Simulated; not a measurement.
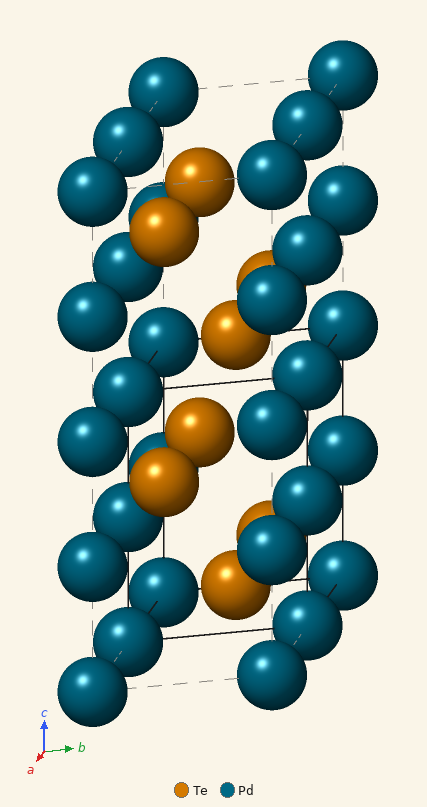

Spheres-only representation of a periodic structure, projected slightly off an axis. The solid frame is a single conventional unit cell within a 2×1×2 block.

Describe this structure.

- The formula is TePd.
- The symmetry is that of P6_3/mmc (No. 194), on a primitive hexagonal lattice.
- The structure is of the kind named nickel arsenide (NiAs) type.
- Cell content 2 Te, 2 Pd; Z = 2.
- Te bonds to six Pd. Pd is linked to six Te in a distorted octahedral arrangement. Some metal-metal contacts may not be counted.

Starting structure: a structure as deposited in the Crystallography Open Database. Earlier steps of the study may have refined or changed the cell and positions. An electronic-structure calculation with the program was run on it.

Run time: the r2SCAN single point behind this (4 atoms in its input) took 3.5 s (wall time) on 2 threads (processor not recorded). The program was a development build.
